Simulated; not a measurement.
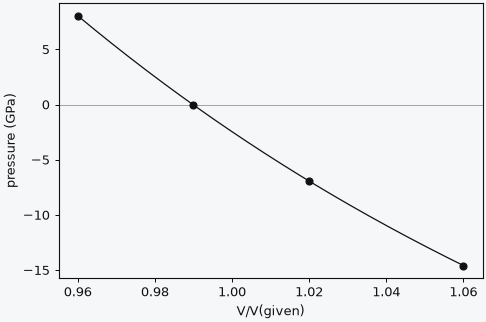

The picture above shows the pressure against V/V(given) for HfO₂, space group Fm-3m (No. 225).

Cell as given: a = 3.617 Å, b = 3.617 Å, c = 3.617 Å, α = 60.00°, β = 60.00°, γ = 60.00°; 3 atoms.

Computed with an electronic-structure code: periodic Kohn-Sham DFT of a crystal at fixed atoms, scaled to the stated factor times the given cell; pressure positive in compression. Level: PBE.

- method: all-electron PAW
- relativity: scalar
- k mesh: 9×9×9
- occupations: Fermi–Dirac
- smearing width: 0.01 eV
- nucleus: Gaussian

V(given) is 11.15 Å³/atom.

Give the values behind the plot as a table.

```tsv
V/V(given)	pressure (GPa)
0.96	8.0
0.99	0.0
1.02	-6.9
1.06	-14.6
```

Note: no spin-orbit coupling on heavy atoms.

Cost: 4 timed runs behind this (inputs of 3 atoms) took 7.9 to 9.3 s of wall time each, on one thread of Intel Xeon Platinum 8488C (Sapphire Rapids). The hosts were shared with other jobs. The program was a development build.
